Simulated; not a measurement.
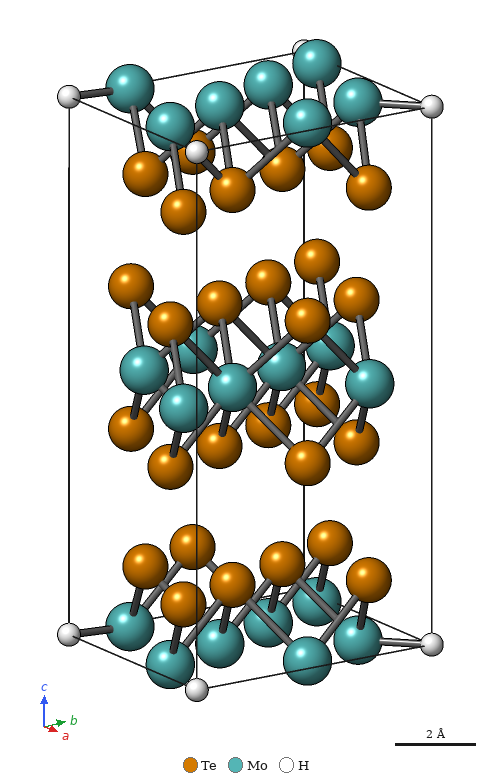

We look at a ball-and-stick model of the crystal slightly off an axis. The wireframe shows the simulation cell. Cell: a = 9.252 Å, b = 9.252 Å, c = 13.702 Å, α = 90.00°, β = 90.00°, γ = 120.00°.

Summary of the structure:

The solid is Te28Mo14H. Within 0.01 Å the space group is P-6 (No. 174), primitive hexagonal. Atoms per cell: 43 (28 Te, 14 Mo, 1 H). The neighbours of Te are three Mo in a trigonal pyramidal arrangement at about 2.7 Å. H bonds to three Mo in a trigonal planar arrangement at about 2.0 Å. The contacts within bonding distance build Te2Mo and Te14Mo7H layers parallel to (001).

It goes back to a structure listed in the Materials Project, repeated into a supercell with a point defect put in. The atoms were relaxed in a fixed cell with the program, DFT PBE+D3(BJ), scalar-relativistic, plane waves, PAW.

Time and hardware: the PBE+D3(BJ) relaxation behind this (43 atoms in its input) took 73 s (wall time) on 4 threads of Intel Xeon 6975P-C (Granite Rapids), with a peak memory of 6.3 GiB. The host was shared, and the program was a development build.
